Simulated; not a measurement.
Start from this file.

Space group Cmcm (No. 63). a = 3.252 Å, b = 5.496 Å, c = 14.799 Å, α = 90.00°, β = 90.00°, γ = 90.00°
```tsv
atom	site	symmetry	x	y	z
W	4c	m2m	0.5000	0.8324	0.2500
S	8f	m..	0.5000	0.8328	0.6444
```

> Say what kind of structure these coordinates give.

Formula: WS2. The structure has Cmcm (No. 63) symmetry and a base-centred orthorhombic lattice. Cell content 4 W, 8 S; Z = 4. W is coordinated by six S in a trigonal prismatic arrangement at 2.41 to 2.43 Å. S is linked to three W in a trigonal pyramidal arrangement at 2.41 to 2.43 Å. Some metal-metal contacts may not be counted. The contacts within bonding distance build WS2 layers parallel to (001).

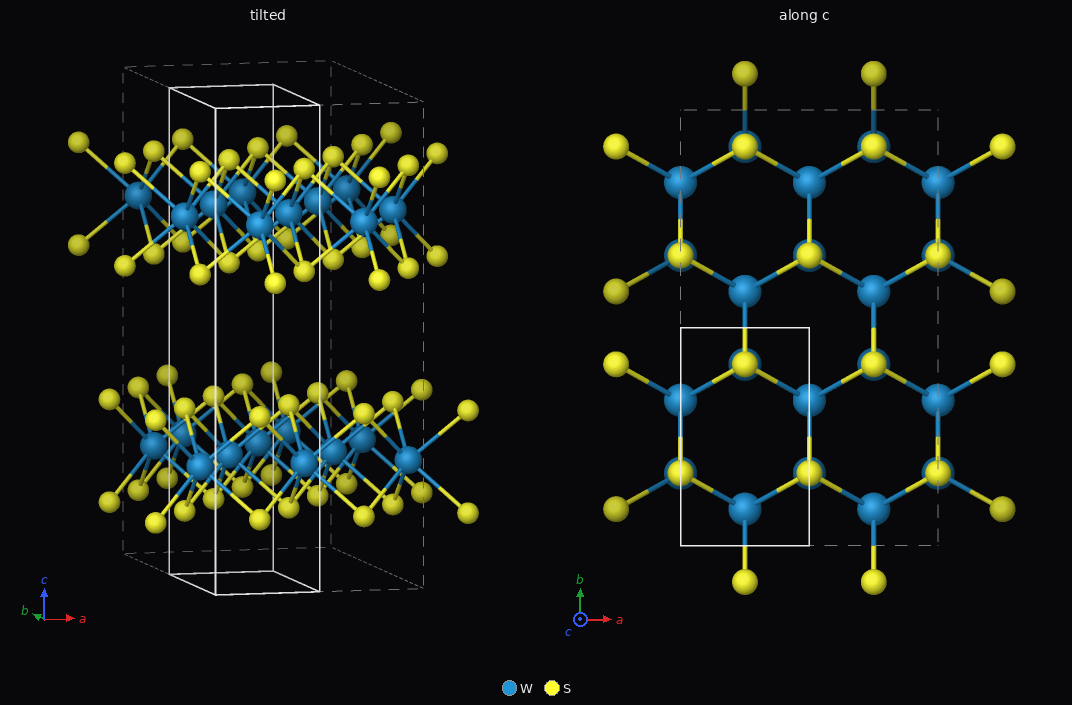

Structure drawing (ball-and-stick), viewed slightly off an axis and along the c axis. Shown are 2×2×1 repeats of the conventional unit cell, one of them outlined in solid lines. Some neighbours outside the box are added. Colours: tungsten blue, sulfur yellow.

The structure was taken from a structure listed in the Materials Project. Later steps of the study changed the cell or its atoms. An electronic-structure calculation with the program was run on it.

The run behind this (6 atoms in its input, 3 SCF iterations) took 2 min of wall time on one thread of AMD EPYC (Zen 3), with a peak memory of 0.69 GiB. Command: `dft run input.yaml --threads 1 --pin off --max-ram 2560MiB --backend cpu --events-out ev --progress --plain --runs-dir out`. The host was shared with other jobs. The program was a development build.
